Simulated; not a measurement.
BN (8 atoms in the cell), run with an electronic-structure code.

```
crystal:
  lattice:
    - [1.2538424667, -3.3394821656, 0.0]
    - [2.5076849335, 0.0, 0.0]
    - [0.0, 0.0, 14.6753276438]
  atoms:
    - { symbol: B, position: [0.0, 0.0, 0.4926373219] }
    - { symbol: B, position: [0.0, 0.5, 0.049274428] }
    - { symbol: B, position: [0.0, 0.0, 0.1970620593] }
    - { symbol: B, position: [0.0, 0.5, 0.3448496906] }
    - { symbol: "N", position: [0.0, 0.0, 0.0984836428] }
    - { symbol: "N", position: [0.0, 0.5, 0.2462712741] }
    - { symbol: "N", position: [0.0, 0.0, 0.3940589054] }
    - { symbol: "N", position: [0.0, 0.5, 0.5418465367] }
basis:
  ecutwfc: 420
kpoints:
  mp_grid: { grid: [7, 9, 3] }
hamiltonian:
  xc: pbe
  dispersion: d3bj
  hubbard: { sites: [{ species: B, l: p, u_eff: 20.0 }] }
scf:
  occupations: { method: gaussian, width: 0.05 }
  max_iter: 80
output:
  forces: true
  eigenvalues: true
  stress: true
```

Command:
```bash
dft run input.yaml --threads 2 --pin off --max-ram 5120MiB --backend cpu --events-out ev --progress --plain --runs-dir out
```

How does the iteration go?

Converged, in 27 iterations. The residual falls unevenly and jumps up by a factor of two or more 6 times on the way down, most sharply at step 10 (by a factor of about 30). The input holds a fault (an enormous or negative U). The SCF closed all the same, which doesn't make the results meaningful for the real system.

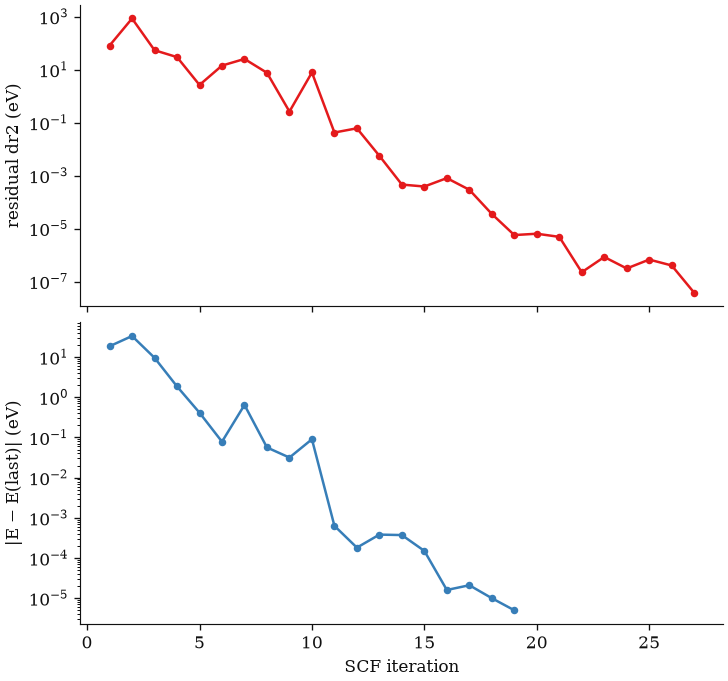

SCF iterations of a calculation: density residual dr2, distance of the Harris–Foulkes energy from its last value. Energy differences below 3 × 10⁻⁶ eV aren't drawn.

Cost: the run behind this (8 atoms in its input) took 13 s on 2 threads of Intel Xeon 6975P-C (Granite Rapids), with a peak memory of 0.54 GiB. The host was shared, so the time is rough. The program was a development build.
